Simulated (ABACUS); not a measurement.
## Energy of BeS along an even scaling of the cell

System: BeS (2 atoms in the cell).
Method: Kohn-Sham DFT of a periodic cell, PBE, PseudoDojo NC SR 0.4.1 PBE standard, no spin polarisation (ABACUS 3.10.1).

The 7 runs differ only in the geometry, by an even scaling of the cell at fixed fractional positions. The structure derives from an entry of the Crystallography Open Database.

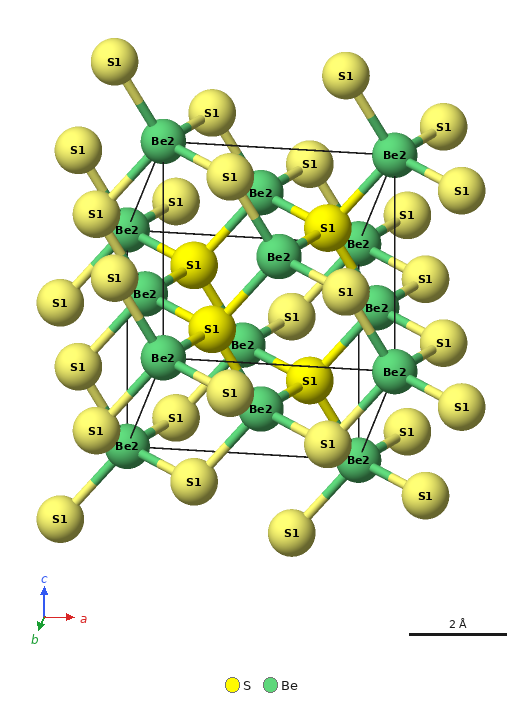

Figure 1. The structure of run 4 (ball-and-stick view of the cell 4 times as large as that of the calculation, set on its symmetry axes, seen at an oblique angle; neighbours outside the cell are drawn fainter; atoms are numbered from 1 in the order of the input).

**Input file of run 4**
```
INPUT_PARAMETERS
suffix              BeS
calculation         scf
basis_type          pw
pseudo_dir          ./
symmetry            1
dft_functional      pbe
ecutwfc             89
pseudo_rcut         10
nspin               1
nbands              9
ks_solver           dav
smearing_method     fd
smearing_sigma      0.00367493
scf_thr             1e-08
scf_nmax            100
mixing_type         broyden
mixing_beta         0.7
cal_force           1
cal_stress          1
kpar                4
```

**File STRU of run 4**
```
ATOMIC_SPECIES
S 32.0600 S.upf
Be 9.0122 Be.upf

LATTICE_CONSTANT
1.8897261246

LATTICE_VECTORS
0.0000000000 2.4250000000 2.4250000000
2.4250000000 0.0000000000 2.4250000000
2.4250000000 2.4250000000 0.0000000000

ATOMIC_POSITIONS
Direct

S
0.0
1
0.7500000000 0.7500000000 0.7500000000 1 1 1

Be
0.0
1
0.0000000000 0.0000000000 0.0000000000 1 1 1
```

**File KPT of run 4**
```
K_POINTS
0
Gamma
9 9 9 0 0 0
```

Command:
```bash
OMP_NUM_THREADS=1 mpirun -np 4 abacus > log
```

Run 6 differs from it as follows:
```diff
-0.0000000000 2.4250000000 2.4250000000
-2.4250000000 0.0000000000 2.4250000000
-2.4250000000 2.4250000000 0.0000000000
+0.0000000000 2.4569115543 2.4569115543
+2.4569115543 0.0000000000 2.4569115543
+2.4569115543 2.4569115543 0.0000000000
```

**Results, with one run withheld**

| run | volume per atom (Å³) | free energy per atom, from the lowest run given (meV) | pressure (GPa) | gap on the mesh (eV) |
| --- | --- | --- | --- | --- |
| 1 | 13.405 | 27.98 | 8.60 | 3.07 |
| 2 | 13.690 | 14.93 | 6.08 | 3.12 |
| 3 | 13.975 | 6.17 | 3.78 | 3.16 |
| 4 | 14.261 | 1.31 | 1.69 | 3.21 |
| 5 | 14.546 | 0.00 | −0.21 | 3.25 |
| 6 | 14.831 | ? | ? | ? |
| 7 | 15.116 | 6.78 | −3.51 | 3.32 |

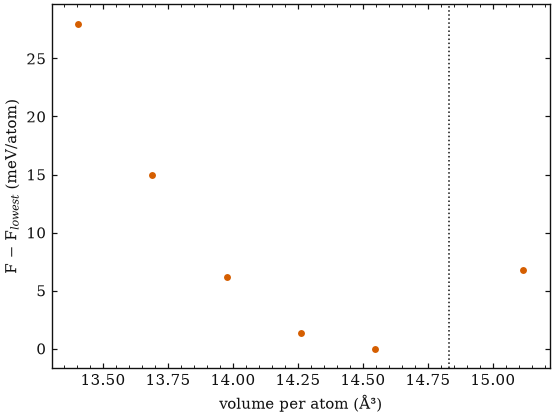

Figure 2. Free energy per atom of the runs given; the dotted line marks run 6.

What should run 6 give?

A cubic polynomial in V^(−2/3) (the Birch–Murnaghan form), fitted to the 6 runs given, misses them by at most 0.01 meV per atom. With x = V^(−2/3) − 0.17096 Å⁻², it reads F = 2.8012 + 1943.7 x + 3.3465e+05 x² − 1.7887e+05 x³ (meV per atom). At run 6 it gives 1.93 meV per atom, and the run itself gives 1.92. The slope of the fit gives a pressure −dF/dV of −1.93 GPa there, and the run prints −1.94 GPa. The fit has its minimum at 14.514 Å³ per atom, where V d²F/dV² gives 93.2 GPa: the bulk modulus at this level, since symmetry fixes the shape and the positions. The gap on the mesh goes, without turning, from 3.07 eV in run 1 to 3.32 eV in run 7; run 6 has 3.29 eV. These are gaps of this functional on this mesh, which can miss the band edges; they aren't the measured gap.

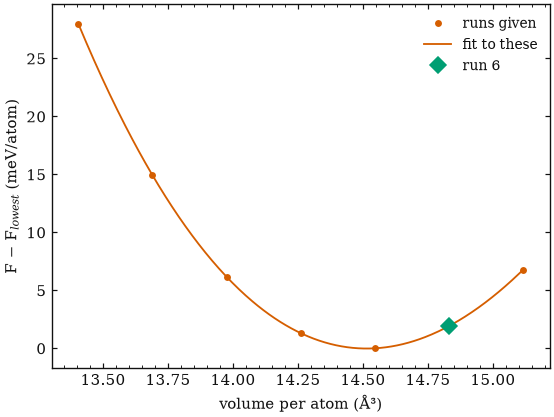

Figure 3. The fit and the withheld run.

**Some lines of the output (run 6)**
```
[...]
                          Volume (Bohr^3) = 200.168
                             Volume (A^3) = 29.6618
 E_Fermi        0.4600129059         6.2587966742
 E_Fermi        0.4883514339         6.6443621274
 E_Fermi        0.4976505274         6.7708827847
 E_Fermi        0.4998237762         6.8004513523
 E_Fermi        0.5000203343         6.8031256625
 E_Fermi        0.5001210018         6.8044953138
 E_KS(sigma->0) -50.1403081706       -682.1938905963
 E_Fermi        0.5001404089         6.8047593616
 final etot is -682.1938906 eV
 EFERMI = 6.8047593616 eV
 TOTAL-PRESSURE: -19.391946 KBAR
 !FINAL_ETOT_IS -682.1938905962927038 eV
```

Time and hardware: 7 timed runs behind this (PBE equation of state; inputs of 2 atoms) needed 3.1 to 3.3 s of wall time each (median 3.2 s), on 4 MPI ranks of Intel Xeon 6975P-C (Granite Rapids). The hosts were shared with other jobs, which can slow a run.
